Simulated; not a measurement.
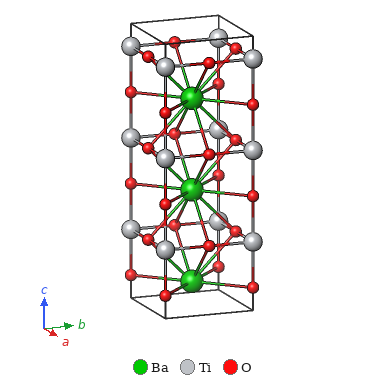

System: BaTiO₃, space group Pm-3m (No. 221). The picture shows the cell.

Structure:
```xyz
15
Lattice="0.0000 -4.0289 0.0000 0.0000 0.0000 -4.0289 12.0866 0.0000 0.0000" Properties=species:S:1:pos:R:3 pbc="T T T"
Ba    1.0070   -2.0144   -2.0144
Ba    5.0359   -2.0144   -2.0144
Ba    9.0648   -2.0144   -2.0144
Ti   11.0792    0.0000   -4.0289
Ti    3.0215    0.0000   -4.0289
Ti    7.0503    0.0000   -4.0289
O     1.0070   -4.0289    0.0000
O     5.0359   -4.0289    0.0000
O     9.0648   -4.0289    0.0000
O     3.0215   -2.0144    0.0000
O     7.0503   -2.0144    0.0000
O    11.0792   -2.0144    0.0000
O     3.0215    0.0000   -2.0144
O     7.0503    0.0000   -2.0144
O    11.0792    0.0000   -2.0144
```

Method: rigid opening of a crystal across a plane by lengthening cell vector c along the normal, one cut a cell, unrelaxed, by plane-wave density functional theory with PAW datasets, free energies less that of the undisturbed cell; scalar-relativistic. Level: PBE+U, no spin polarisation.

- wave cutoff: 420 eV
- k mesh: 7×7×3
- occupations: Gaussian
- smearing width: 0.05 eV
- k shift: (0, 0, 0) (mesh steps)
- start: relaxed
- height of the cut: 0 (fraction of cell vector c)

What does the calculation give for the separation energy, traction and gap on the k mesh against opening? The opening takes the values −0.30, −0.15, 0.00, 0.25, 0.50, 0.75, 1.00, 1.50, 2.00, 3.00, 4.50, 6.00 Å.

The energy levels off at about 2060 mJ/m², the work of separating the two rigid halves, or 1030 mJ/m² for each new face on average. The energy rises on both sides of the starting structure, which is therefore the lowest of these points. The separation energy is 761.0 mJ/m² at opening −0.30 Å and 2057.0 mJ/m² at 6.00 Å; the lowest computed point is at opening 0.00 Å (0.0 mJ/m²). The traction goes from −65.01 GPa at opening −0.30 Å to 0.06 GPa at 6.00 Å, not monotonically, with a high of 15.38 GPa at 0.50 Å. The gap on the k mesh stays open and runs from 2.026 eV at opening −0.30 Å to 1.667 eV at 6.00 Å, with its largest value, 2.262 eV, at 0.00 Å, with its least value, 1.655 eV, at 1.50 Å.

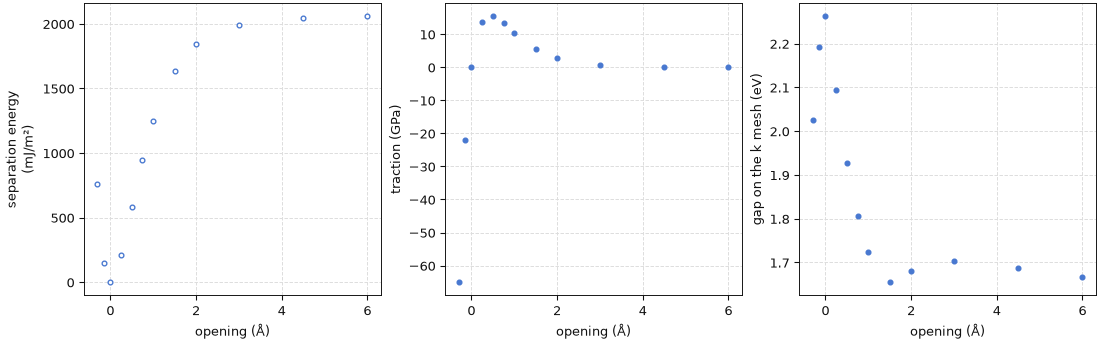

Caveats: odd k mesh can miss points on the zone edge.

Timing: 12 of the runs behind this (PBE+U single point; inputs of 15 atoms) took 15 to 46 s of wall time each (median 25 s), on 2 threads of Intel Xeon Platinum 8488C (Sapphire Rapids). Launch command: `dft run input.yaml --threads 2 --pin off --max-ram 5120MiB --backend cpu --events-out ev --progress --plain --runs-dir out`. The hosts were shared, so the times are rough. The program was a development build.
